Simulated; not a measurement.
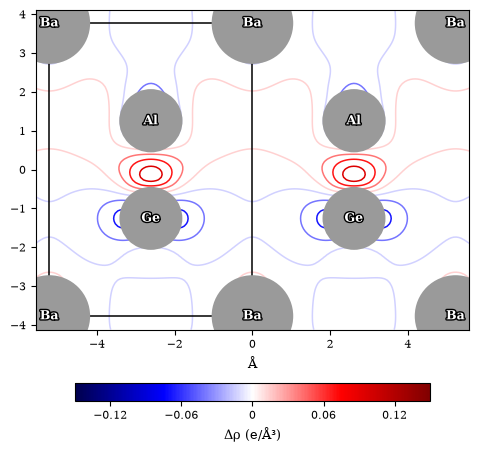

The picture shows: BaAlGe. Density of the crystal less the densities of its Al sublattice and of the rest (Ba and Ge), each computed alone with the atoms in place (the rest with spin, the Al sublattice without): a map on the (110) plane of the conventional cell, with grey discs over the atomic cores. Cores are masked to 1.0 Å (Ba), 0.8 Å (Al) and 0.8 Å (Ge).

Space group P-6m2. The cell comes from a database of computed structures, not from a measurement.

The calculation used an electronic-structure code, DFT PBE, scalar-relativistic, plane waves, PAW.

Core electrons are frozen (PAW), so the fields are smoothed inside the atomic spheres.

```yaml
crystal:
  lattice:
    - [4.35262, 0.00000, 0.00000]
    - [-2.17631, 3.76948, 0.00000]
    - [0.00000, 0.00000, 5.22777]
  atoms:
    - { symbol: Ba, position: [0.00000, 0.00000, 0.00000] }
    - { symbol: Al, position: [0.66667, 0.33333, 0.50000] }
    - { symbol: Ge, position: [0.33333, 0.66667, 0.50000] }
```

What does the difference density show?

Answer. Over the whole cell, outside the masked cores, the largest gain, 0.11 e/Å³, lies 1.1 Å from a germanium nucleus and 1.4 Å from an aluminium one, and the largest loss, 0.07 e/Å³, lies 0.9 Å from a germanium nucleus.
- About 0.7 e is rearranged for each Al atom.
- By Bader's partition Al carries +0.92 e, so it gives electrons to the rest. Among metals such charges hang on how the charge between the atoms is shared out.

What is E(crystal) − E(Al sublattice) − E(rest) for each Al atom?

Answer. E(crystal) − E(Al sublattice) − E(rest) is −3.8 eV for each Al atom (negative: bound). The references are the frozen sublattices, not the elements, so this isn't a formation energy. A moment in a sublattice run without spin would make it less negative.

Run times: 3 timed runs behind this needed 6.6 to 82 s of wall time each, on one thread of Arm Neoverse N1. Launch command: `dft run input.yaml --threads 1 --pin off --max-ram 2560MiB --backend cpu --events-out ev --progress --plain --runs-dir out`. The hosts were shared, and the program was a development build.
